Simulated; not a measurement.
```
In As
1.0
     3.00866    0.00000    3.00866
    -3.00866    0.00000    3.00866
     0.00000   -5.49381    0.00000
In As
2 2
Direct
  0.00000 0.00000 0.00000
  0.50000 0.50000 0.50000
  0.00000 0.50000 0.75000
  0.50000 0.00000 0.25000
```

Space group I-4m2; computed pressure about 12 GPa in this cell; PAW files of the earlier set (soft_1).

Method: DFT PBE, scalar-relativistic, plane waves, PAW.

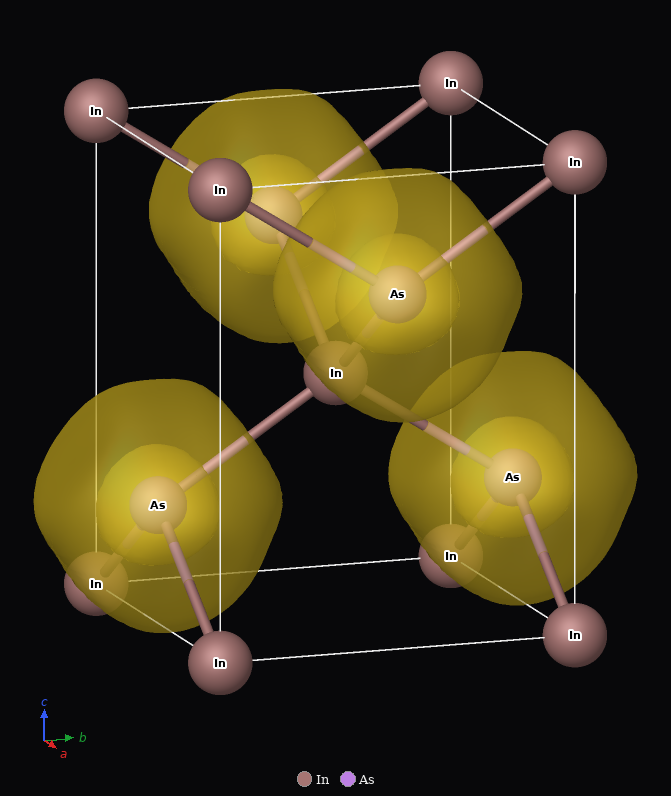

InAs. Isosurface of the electron localisation function at 0.55 (yellow), seen slightly off an axis. Only the valence region is drawn (cores and ρ < 0.01 e/Å³ removed). Sticks mark near contacts.

Describe the localisation domains.

Answer. The ELF exceeds this value in two regions on As in which the atom's valence shell and bonds are merged, counted in one cell of 4 atoms. Any copies at cell faces, edges or corners count once. Profiles from the grid: In–As (2.53 Å): the ELF peaks at about 0.75 between the atoms.

Run time: the PBE single point behind this (2 atoms in its input) took 23 s on one thread of Intel Xeon Platinum 8259CL (Skylake/Cascade Lake), with a peak memory of 0.56 GiB. The host was shared with other jobs. The program was a development build.
